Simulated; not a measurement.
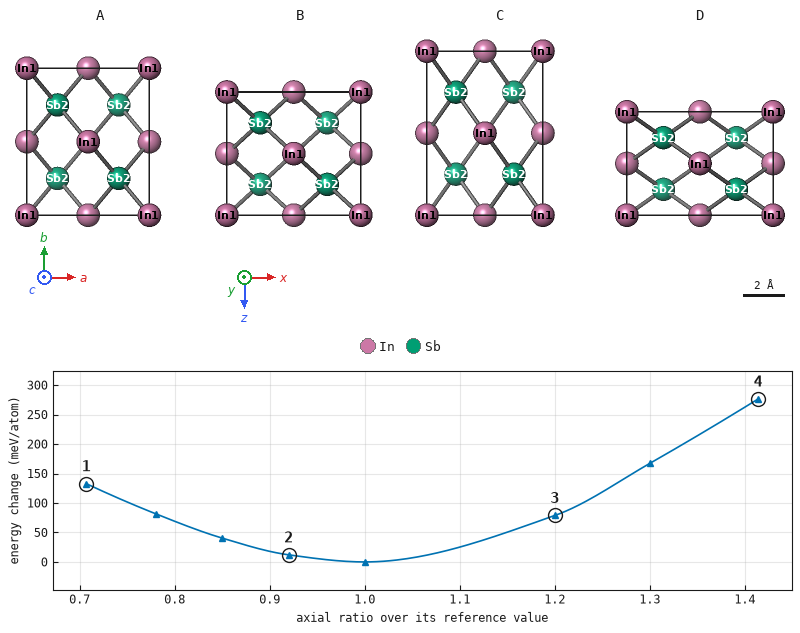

Energy scan for a crystal of InSb (F-43m), in which the ratio of the cell's length along z to its lengths across, counted as 1 for the reference, is changed at fixed volume (a tetragonal or Bain path), with the atoms kept at their fractional coordinates. x, y and z are the Cartesian axes of the input. The frames are shuffled; the numbered points of the plot belong to them. A ball-and-stick model of the conventional cell (4 times the calculation's cell), seen along the c axis. Lengths and directions refer to the drawn axes.

These are results of an electronic-structure code, DFT PBEsol, scalar-relativistic, plane waves, PAW, not measurements. Settings: plane-wave cutoff 420 eV; k-point mesh 14 × 14 × 14; occupations gaussian; smearing width 0.15 eV; no spin polarisation. Energies (free energies at the smearing named) are counted from the cell as listed in its source, which wasn't relaxed.

Which frame belongs to which numbered point?

Point 1 is frame D (the relative ratio 0.707, 132.8 meV/atom); 2 is frame B (the relative ratio 0.92, 12.0 meV/atom); 3 is frame A (the relative ratio 1.20, 78.8 meV/atom); 4 is frame C (the relative ratio 1.414, 276.5 meV/atom). Of the computed points the lowest is at the relative ratio 1.00, 0.0 meV/atom. The unrelaxed reference is under a pressure of 0.8 GPa. The distortion takes the space group from F-43m to I-4m2. At the relative ratio 1.414 the cell of the drawing goes a 6.478 → 5.772 Å, b 6.478 → 8.161 Å, c 6.478 → 5.772 Å.

Timing: 8 of the runs behind this (PBEsol single point; inputs of 2 atoms) took 37 s to 1.8 min of wall time each (median 85 s), on one thread of AMD EPYC (Zen 3). Launch command: `dft run input.yaml --threads 1 --pin off --max-ram 2560MiB --backend cpu --events-out ev --progress --plain --runs-dir out`. The hosts were shared, and the program was a development build.
